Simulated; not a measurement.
## Geometry relaxation of C$_{8}$O (part 2 of 2)

Continued. System: C$_{8}$O (slab, 9 atoms in the cell). Method: DFT PBE+D3(BJ), scalar-relativistic, plane waves, PAW, no spin polarisation; cutoff 420 eV, 12×12×1 k-mesh, Gaussian smearing of 0.1 eV. The structure derives from an entry of the Crystallography Open Database. The input holds or restrains some coordinates. It belongs to a series of runs on one base structure; here: O put at a top C site.

Geometry of the input (Å; fractional positions):
```
2.4650  0.0000  0.0000
-1.2325  2.1347  0.0000
0.0000  0.0000  29.1076
C  0.0000  0.0000  0.2920
C  0.6667  0.3333  0.2920
C  0.0000  0.0000  0.4078
C  0.3333  0.6667  0.4078
C  0.0000  0.0000  0.5235
C  0.6667  0.3333  0.5235
C  0.0000  0.0000  0.6393
C  0.3333  0.6667  0.6393
O  0.0000  0.0000  0.6881
```

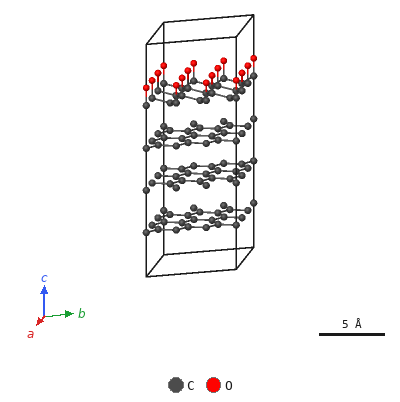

*The geometry at step 4 of the log (ball-and-stick view of the 3 × 3 repeat of the cell, with the vacuum cut short, seen slightly off an axis).*

The program's output, continued:
```
relax step   8: F+E_penalty+E_count = -2571.04374861 eV  Δ(F+E_penalty+E_count) = -7.509e-4 eV  max|allowed force component| = 6.940e-2 eV/Å  Δτ_max = 0.0940 Å  (11 SCF iters, accepted)
SCF 9 converged in 11 iterations: F = -2571.044220 eV  dr2 = 8.92e-9
relax step   9: F+E_penalty+E_count = -2571.04421966 eV  Δ(F+E_penalty+E_count) = -4.711e-4 eV  max|allowed force component| = 7.097e-2 eV/Å  Δτ_max = 0.0829 Å  (11 SCF iters, dr2 threshold 1.05e-6 eV, accepted)
SCF 10 converged in 9 iterations: F = -2571.044570 eV  dr2 = 1.73e-8
relax step  10: F+E_penalty+E_count = -2571.04456964 eV  Δ(F+E_penalty+E_count) = -3.500e-4 eV  max|allowed force component| = 5.738e-3 eV/Å  Δτ_max = 0.0342 Å  (9 SCF iters, dr2 threshold 5.04e-6 eV, accepted)
iter 1 solved again at ethr=3.80e-11 eV; its pass at ethr=3.10e-3 eV (dr2=1.44e-8 eV) is discarded
SCF iter   1: F=—  HF=-2571.044596 eV  |F-HF|=—  |Δ(HF+E_count)|=         —  Δρ=2.45e-6  dr2=1.46e-8  ethr=3.80e-11  p=-0.103 e·Å  D=-1.21e-1 V/Å  ΔV_dip=3.53 eV  dr2_dipole=4.43e-10  V_vac-E_F(+/−)=7.81/4.28 eV  ⟨swp⟩=1.2  Hψ=1523  notcnv=0
efield: sawtooth ramp at fractional position 0.9700 (handed on by an earlier solve), width 0.0400; the density the first Hamiltonian is built on has a dipole p = -0.103 e·Å; the dipole correction subtracts the counter field D = -1.21e-1 V/Å, which shifts the + side's vacuum level by +3.53 eV against the − side's; the planar-averaged density in the ramp window peaks in size at 2.3e-6 e/Å³
preconditioner: auto → LDOS  [metal: Δε(μ)=0.014 eV  Ē_g=15.152 eV  σ=0.100 eV  W_gap=0.08  n_scr=20 (ndim 8)  ℏωp=18.5 eV  f_vac=0.493  D(μ)=4.65/eV (n_scr^D=20)  β→1.0]
SCF iter   2: F=-2571.044570 eV  HF=-2571.044570 eV  |F-HF|=9.69e-9  |Δ(HF+E_count)|=   2.64e-5  Δρ=2.47e-6  dr2=1.21e-8  ethr=3.80e-11  p=-0.103 e·Å  D=-1.21e-1 V/Å  ΔV_dip=3.53 eV  dr2_dipole=1.75e-11  V_vac-E_F(+/−)=7.81/4.28 eV  ⟨swp⟩=12.8  Hψ=4003  notcnv=0
SCF 11 converged in 2 iterations: F = -2571.044570 eV  dr2 = 1.21e-8
relax step  11: F+E_penalty+E_count = -2571.04456965 eV  Δ(F+E_penalty+E_count) = -4.174e-9 eV  max|allowed force component| = 5.719e-3 eV/Å  Δτ_max = 0.0000 Å  (2 SCF iters, accepted)
WARN: The output density's exchange-correlation potential varies sharply where the density is thin. Do not read a vacuum level from v_tot or v_xc, or from such a field of the output density. On a cell that repeats whose density bears no net charge and no dipole along the vacuum's axis use v_es (v_loc + v_h of the components); under efield.dipole_correction with no amplitude use v_es + v_field, which holds any external_charges[].barrier, or the levels of the report's work_function block, which leave it out; under a non-zero efield.amplitude the vacuum is tilted and has no level; on a cell that repeats and bears such a dipole with no correction it is tilted too, and efield.dipole_correction with no amplitude gives each side of its ramp a level where efield: is served; in a cell that repeats whose density bears a net charge (total_charge, or a fill off its count) it is curved and has none; of a slab under crystal.periodic whose density bears no net charge use v_es, which has a level on each side, short of where the two are joined; of another it falls or rises all the way out and has none; of a slab beside external_charges read slab_vacuum_level instead, which it has where they leave it neutral. The grid or the basis barely resolves most such structure, and the values can differ between equally converged runs; as a rule a tighter scf.convergence.dr2_threshold does not remove it. Where the density itself ripples (under the LDA too) a higher basis.ecutwfc lessens it. The files hold the spikes' plane waves up to the density's cutoff. Files: v_tot_of_output_density and the like, and their columns of v_z.tsv (output.write_potential); v_xc_of_output_density and the like, and their columns of v_comp_z.tsv (output.write_potential_components). Measured: with its Gaussian average of σ = 0.25 Å subtracted twice, the exchange-correlation potential is over 0.1 eV at 74 of the grid points where the equally averaged density (valence and model cores) is under 1e-3 e/Å³, and 0.239 eV at the most among them, at an averaged density of 5.0e-7 e/Å³. The input density's (outcome.potential() and, of a run that writes arrays, v_tot and v_xc) is over 0.1 eV, so measured, at 65 points of its own thin density, 0.339 eV at the most. See output.write_potential in the manual, Limitations
SCF converged after 2 iterations
Free energy (F): -2571.044570 eV
Harris-Foulkes:  -2571.044570 eV  (|F-HF|=9.69e-9)
Internal energy: -2571.021306 eV  (E = F + TS)
E sigma→0 (E₀):  -2571.032938 eV
Entropy (-TS):   -0.023264 eV (-2.585 meV/atom)
Fermi energy:    0.489906 eV
Dipole field:    D = -0.121312 V/Å  (p = -0.102685 e·Å, saw-weighted, corrected)
Work function:   Φ+ = 7.8139 eV   Φ− = 4.2828 eV
Levels:          The Fermi level and band energies are counted from a zero that moves with the ramp; work functions are not
--- Per-component energies (eV) ---
  E_band       = -327.409075
  E_kinetic    = 901.707707
  E_local      = -31324.258423  (includes V_loc(G=0)·N_el)
  E_nonlocal   = 267.326902
  E_hartree    = 15241.793663
  E_xc         = -457.115019
  E_vxc        = -568.773334  (∫ρ·V_xc dr)
  E_paw        = -951.548673  (= ΣΔE_a)
  E_vpaw       = -88.626210  (= ΣTr[D̂ρ^β])
  E_aug_tail   = 0.002348  (compensation charges beyond the density's cutoff)
  E_efield     = 0.006228  (sawtooth field / dipole correction)
  E_vefield    = 1.617364  (∫n·V_field dr)
  E_ewald      = 13752.263986
  E_disp       = -1.200026  (pairwise vdW)
  E_smearing   = -0.023264  (= −TS)
  E_closure    = 0.000000  (closes the sum)
  Σ components = -2571.044570   (vs F -2571.044570, Δ=0.00e0)
--- Forces (eV/Å), atoms counted from 1 ---
  atom   1  C     -0.00000000     0.00000000     0.00810233
  atom   2  C      0.00000000    -0.00000000    -0.01157200
  atom   3  C      0.00000000    -0.00000000     0.00119643
  atom   4  C     -0.00000000     0.00000000     0.00100013
  atom   5  C      0.00000000     0.00000000     0.00483552
  atom   6  C      0.00000000    -0.00000000    -0.00495034
  atom   7  C      0.00000000    -0.00000000    -0.00208335
  atom   8  C      0.00000000     0.00000000     0.00571921
  atom   9  O     -0.00000000     0.00000000    -0.00227669
  max |Σ_I F_I| component: 2.87e-5 eV/Å
--- Band table (eV; the first three rows and the last of 19) ---
  k-point 0: bands = ["-22.4645", "-19.1277", "-19.0317", "-18.9194", "-16.7467", "-7.8658", "-7.5024", "-7.0054", "-6.3897", "-3.0820", "-3.0820", "-2.5461", "-2.5461", "-2.5335", "-2.5335", "-2.5207", "-2.5207", "-0.8347", "1.0575", "1.0575", "4.0779", "5.3893", "5.8842", "7.1819", "7.8172", "8.2618", "8.2618", "8.2784"]
  k-point 1: bands = ["-22.3274", "-18.9626", "-18.8676", "-18.7565", "-16.6303", "-7.6789", "-7.3399", "-6.8299", "-6.2033", "-3.8819", "-3.3875", "-3.2006", "-3.1876", "-3.1691", "-2.8867", "-2.8741", "-2.8576", "-0.6820", "0.7680", "0.9801", "4.2992", "5.6046", "6.0967", "7.3918", "8.0214", "8.2685", "8.5521", "8.8552"]
  k-point 2: bands = ["-21.9278", "-18.4691", "-18.3772", "-18.2692", "-16.2911", "-7.1559", "-6.8540", "-6.3014", "-5.6963", "-5.5752", "-4.8487", "-4.8299", "-4.8000", "-4.1149", "-3.6837", "-3.6701", "-3.6490", "-0.9322", "0.3989", "0.7798", "4.9619", "6.2384", "6.7186", "7.8605", "8.2644", "8.6796", "8.8098", "8.8624"]
  k-point 18: bands = ["-19.1987", "-12.7959", "-12.1657", "-12.1099", "-12.1063", "-12.0954", "-12.0882", "-12.0332", "-11.3043", "-10.4514", "-10.0786", "-10.0635", "-10.0566", "-4.5256", "-3.2657", "-2.4589", "0.0342", "0.4581", "0.4770", "0.4834", "0.4977", "0.9674", "1.0661", "9.7223", "10.6098", "10.8964", "11.2170", "11.4128"]
--- Relaxed structure (11 steps of the walk, 10 accepted, 0 SCFs on fresh bases) ---
  F+E_penalty+E_count = -2571.04456965 eV   max|allowed force component| = 5.719e-3 eV/Å
  atoms:
    - { symbol: C, position: [0.0, 0.0, 0.2920194646] }
    - { symbol: C, position: [0.6666666666666667, 0.3333333333333333, 0.2920194566] }
    - { symbol: C, position: [0.0, 0.0, 0.4077696707] }
    - { symbol: C, position: [0.3333333333333333, 0.6666666666666667, 0.40776966270000004] }
    - { symbol: C, position: [-3.6562813249223013e-19, -1.3793861673369536e-34, 0.5232783496091471] }
    - { symbol: C, position: [0.6666666666666667, 0.3333333333333333, 0.5233236383428782] }
    - { symbol: C, position: [1.133775564688812e-17, 7.498349413352379e-32, 0.6467595981629691] }
    - { symbol: C, position: [0.3333333333333333, 0.6666666666666667, 0.6345747439317899] }
    - { symbol: O, position: [9.467875482035123e-18, 7.229716427852331e-32, 0.6943088161529738] }
```

Trajectory as extended XYZ (Å, eV, eV/Å), 11 frames, from step=1 to step=11:
```
9
Lattice="2.4650 0.0000 0.0000 -1.2325 2.1347 0.0000 0.0000 0.0000 29.1076" Properties=species:S:1:pos:R:3:forces:R:3 step=1 energy=-2570.52980
C     0.0000    0.0000    8.5000    0.0000   0.0000   0.0131
C     1.2325    0.7116    8.5000    0.0000   0.0000  -0.0106
C     0.0000    0.0000   11.8692    0.0000   0.0000  -0.0127
C     0.0000    1.4232   11.8692    0.0000   0.0000   0.0100
C     0.0000    0.0000   15.2384    0.0000   0.0000   0.0004
C     1.2325    0.7116   15.2384    0.0000   0.0000   0.0290
C     0.0000    0.0000   18.6076    0.0000   0.0000   0.8638
C     0.0000    1.4232   18.6076    0.0000   0.0000  -3.2083
O     0.0000    0.0000   20.0277    0.0000   0.0000   2.3157
9
Lattice="2.4650 0.0000 0.0000 -1.2325 2.1347 0.0000 0.0000 0.0000 29.1076" Properties=species:S:1:pos:R:3:forces:R:3 step=2 energy=-2570.73265
C     0.0000    0.0000    8.5000    0.0000   0.0000   0.0124
C     1.2325    0.7116    8.5000    0.0000   0.0000  -0.0116
C     0.0000    0.0000   11.8692    0.0000   0.0000   0.0051
C     0.0000    1.4232   11.8692    0.0000   0.0000   0.0309
C     0.0000    0.0000   15.3847    0.0000   0.0000  -0.0548
C     1.2325    0.7116   15.3858    0.0000   0.0000  -0.0572
C     0.0000    0.0000   18.5272    0.0000   0.0000   1.3833
C     0.0000    1.4232   18.4609    0.0000   0.0000  -2.2440
O     0.0000    0.0000   19.9670    0.0000   0.0000   0.9369
9
Lattice="2.4650 0.0000 0.0000 -1.2325 2.1347 0.0000 0.0000 0.0000 29.1076" Properties=species:S:1:pos:R:3:forces:R:3 step=3 energy=-2570.97964
C     0.0000    0.0000    8.5000    0.0000   0.0000   0.0084
C     1.2325    0.7116    8.5000    0.0000   0.0000  -0.0119
C     0.0000    0.0000   11.8692    0.0000   0.0000  -0.0063
C     0.0000    1.4232   11.8692    0.0000   0.0000  -0.0052
C     0.0000    0.0000   15.1868    0.0000   0.0000   0.0238
C     1.2325    0.7116   15.1889    0.0000   0.0000  -0.0025
C     0.0000    0.0000   18.6187    0.0000   0.0000   1.3478
C     0.0000    1.4232   18.3758    0.0000   0.0000  -0.4905
O     0.0000    0.0000   20.0851    0.0000   0.0000  -0.8645
9
Lattice="2.4650 0.0000 0.0000 -1.2325 2.1347 0.0000 0.0000 0.0000 29.1076" Properties=species:S:1:pos:R:3:forces:R:3 step=4 energy=-2571.03558
C     0.0000    0.0000    8.5000    0.0000   0.0000   0.0085
C     1.2325    0.7116    8.5000    0.0000   0.0000  -0.0116
C     0.0000    0.0000   11.8692    0.0000   0.0000  -0.0015
C     0.0000    1.4232   11.8692    0.0000   0.0000  -0.0006
C     0.0000    0.0000   15.2167    0.0000   0.0000  -0.0313
C     1.2325    0.7116   15.2167    0.0000   0.0000   0.0133
C     0.0000    0.0000   18.6381    0.0000   0.0000   0.4847
C     0.0000    1.4232   18.3238    0.0000   0.0000  -0.0987
O     0.0000    0.0000   20.0497    0.0000   0.0000  -0.3629
9
Lattice="2.4650 0.0000 0.0000 -1.2325 2.1347 0.0000 0.0000 0.0000 29.1076" Properties=species:S:1:pos:R:3:forces:R:3 step=5 energy=-2571.03135 accepted=F
C     0.0000    0.0000    8.5000    0.0000   0.0000   0.0081
C     1.2325    0.7116    8.5000    0.0000   0.0000  -0.0115
C     0.0000    0.0000   11.8692    0.0000   0.0000   0.0017
C     0.0000    1.4232   11.8692    0.0000   0.0000  -0.0018
C     0.0000    0.0000   15.2005    0.0000   0.0000   0.5637
C     1.2325    0.7116   15.2371    0.0000   0.0000  -0.5824
C     0.0000    0.0000   18.6681    0.0000   0.0000   0.2073
C     0.0000    1.4232   18.3363    0.0000   0.0000  -0.0488
O     0.0000    0.0000   20.0639    0.0000   0.0000  -0.1355
9
Lattice="2.4650 0.0000 0.0000 -1.2325 2.1347 0.0000 0.0000 0.0000 29.1076" Properties=species:S:1:pos:R:3:forces:R:3 step=6 energy=-2571.04169
C     0.0000    0.0000    8.5000    0.0000   0.0000   0.0084
C     1.2325    0.7116    8.5000    0.0000   0.0000  -0.0115
C     0.0000    0.0000   11.8692    0.0000   0.0000  -0.0013
C     0.0000    1.4232   11.8692    0.0000   0.0000  -0.0011
C     0.0000    0.0000   15.2156    0.0000   0.0000  -0.0189
C     1.2325    0.7116   15.2164    0.0000   0.0000  -0.0040
C     0.0000    0.0000   18.6527    0.0000   0.0000   0.0917
C     0.0000    1.4232   18.3182    0.0000   0.0000  -0.0640
O     0.0000    0.0000   20.0424    0.0000   0.0000   0.0007
9
Lattice="2.4650 0.0000 0.0000 -1.2325 2.1347 0.0000 0.0000 0.0000 29.1076" Properties=species:S:1:pos:R:3:forces:R:3 step=7 energy=-2571.04300
C     0.0000    0.0000    8.5000    0.0000   0.0000   0.0081
C     1.2325    0.7116    8.5000    0.0000   0.0000  -0.0115
C     0.0000    0.0000   11.8692    0.0000   0.0000  -0.0023
C     0.0000    1.4232   11.8692    0.0000   0.0000  -0.0034
C     0.0000    0.0000   15.2064    0.0000   0.0000  -0.0078
C     1.2325    0.7116   15.2077    0.0000   0.0000  -0.0066
C     0.0000    0.0000   18.6829    0.0000   0.0000   0.0429
C     0.0000    1.4232   18.3388    0.0000   0.0000  -0.0080
O     0.0000    0.0000   20.0702    0.0000   0.0000  -0.0115
9
Lattice="2.4650 0.0000 0.0000 -1.2325 2.1347 0.0000 0.0000 0.0000 29.1076" Properties=species:S:1:pos:R:3:forces:R:3 step=8 energy=-2571.04375
C     0.0000    0.0000    8.5000    0.0000   0.0000   0.0077
C     1.2325    0.7116    8.5000    0.0000   0.0000  -0.0114
C     0.0000    0.0000   11.8692    0.0000   0.0000  -0.0069
C     0.0000    1.4232   11.8692    0.0000   0.0000  -0.0109
C     0.0000    0.0000   15.1764    0.0000   0.0000  -0.0035
C     1.2325    0.7116   15.1766    0.0000   0.0000   0.0283
C     0.0000    0.0000   18.7769    0.0000   0.0000  -0.0097
C     0.0000    1.4232   18.4279    0.0000   0.0000  -0.0629
O     0.0000    0.0000   20.1600    0.0000   0.0000   0.0694
9
Lattice="2.4650 0.0000 0.0000 -1.2325 2.1347 0.0000 0.0000 0.0000 29.1076" Properties=species:S:1:pos:R:3:forces:R:3 step=9 energy=-2571.04422
C     0.0000    0.0000    8.5000    0.0000   0.0000   0.0082
C     1.2325    0.7116    8.5000    0.0000   0.0000  -0.0116
C     0.0000    0.0000   11.8692    0.0000   0.0000   0.0025
C     0.0000    1.4232   11.8692    0.0000   0.0000   0.0026
C     0.0000    0.0000   15.2410    0.0000   0.0000   0.0177
C     1.2325    0.7116   15.2431    0.0000   0.0000  -0.0205
C     0.0000    0.0000   18.8598    0.0000   0.0000  -0.0710
C     0.0000    1.4232   18.4953    0.0000   0.0000   0.0694
O     0.0000    0.0000   20.2405    0.0000   0.0000   0.0027
9
Lattice="2.4650 0.0000 0.0000 -1.2325 2.1347 0.0000 0.0000 0.0000 29.1076" Properties=species:S:1:pos:R:3:forces:R:3 step=10 energy=-2571.04457
C     0.0000    0.0000    8.5000    0.0000   0.0000   0.0081
C     1.2325    0.7116    8.5000    0.0000   0.0000  -0.0115
C     0.0000    0.0000   11.8692    0.0000   0.0000   0.0012
C     0.0000    1.4232   11.8692    0.0000   0.0000   0.0010
C     0.0000    0.0000   15.2314    0.0000   0.0000   0.0049
C     1.2325    0.7116   15.2327    0.0000   0.0000  -0.0049
C     0.0000    0.0000   18.8257    0.0000   0.0000  -0.0021
C     0.0000    1.4232   18.4710    0.0000   0.0000   0.0057
O     0.0000    0.0000   20.2097    0.0000   0.0000  -0.0023
9
Lattice="2.4650 0.0000 0.0000 -1.2325 2.1347 0.0000 0.0000 0.0000 29.1076" Properties=species:S:1:pos:R:3:forces:R:3 step=11 energy=-2571.04457
C     0.0000    0.0000    8.5000    0.0000   0.0000   0.0081
C     1.2325    0.7116    8.5000    0.0000   0.0000  -0.0116
C     0.0000    0.0000   11.8692    0.0000   0.0000   0.0012
C     0.0000    1.4232   11.8692    0.0000   0.0000   0.0010
C     0.0000    0.0000   15.2314    0.0000   0.0000   0.0048
C     1.2325    0.7116   15.2327    0.0000   0.0000  -0.0050
C     0.0000    0.0000   18.8257    0.0000   0.0000  -0.0021
C     0.0000    1.4232   18.4710    0.0000   0.0000   0.0057
O     0.0000    0.0000   20.2097    0.0000   0.0000  -0.0023
```

Summary:

- outcome: converged under the restraints of the input
- electrons treated: 38
- free energy: −2571.0446 eV
- work function, top face: 7.81 eV
- work function, bottom face: 4.28 eV
- Fermi energy: 0.490 eV
- gap on the k-point mesh: none (metallic)
- final volume: 153.17 Å³
- work function (upper face): 7.81 eV
- largest force (length of the vector) at the end, held atoms and coordinates included: 0.012 eV/Å
- hardware: 2 threads of Arm Neoverse V2, 24 GiB of memory available, shared host
- wall time: 60 s (CPU time 2 min)
- peak memory: 0.4 GiB

Remarks:

Warnings of the run: the exchange-correlation potential is rough where the density is thin.
